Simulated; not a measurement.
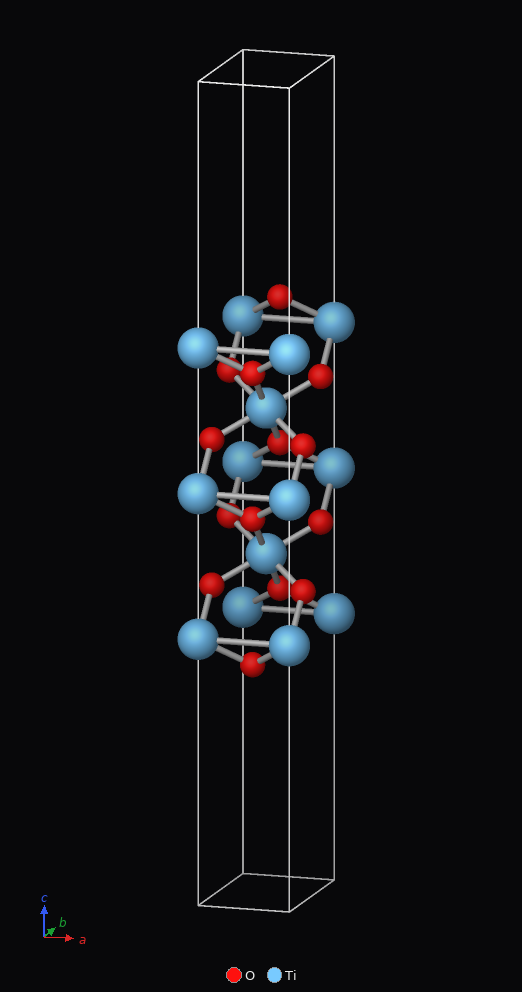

Crystal structure, ball-and-stick style, seen from the side at a slight tilt. The frame is the simulation cell; atoms at its boundary are shown with their periodic copies.

TiO₂, a = 2.94 Å, b = 4.59 Å, c = 25.98 Å, α = 90.00°, β = 90.00°, γ = 90.00°.

Electronic-structure method: DFT PBEsol, scalar-relativistic, plane waves, PAW. Parameters: plane waves up to 420 eV, k-grid 9×6×1, Gaussian smearing of 0.05 eV, no spin polarisation.

**What does the calculation say: metal or gapped?**

A semiconductor at this level, with a gap of 2.11 eV on the k-mesh (the true edges may lie between mesh points, so the gap can be somewhat smaller).

It goes back to a structure based on an entry of the Crystallography Open Database, from which, or from its relaxed cell, a slab was cut. Earlier steps of the study, as a rule a relaxation of our own, may have changed the cell and positions, so they can lie some per cent off the listed ones. It went into a calculation with the program.

At this level of theory the run's own cell isn't at rest (forces up to 3.9 eV/Å), so its distances can differ from those at equilibrium, the more so the softer the solid.

Run time: the PBEsol single point behind this (15 atoms in its input) took 21 s on 2 threads of Intel Xeon 6975P-C (Granite Rapids), with a peak memory of 0.82 GiB. Command: `dft run input.yaml --threads 2 --pin off --max-ram 5120MiB --backend cpu --events-out ev --progress --plain --runs-dir out`. The host was shared, so the time is rough. The program was a development build.
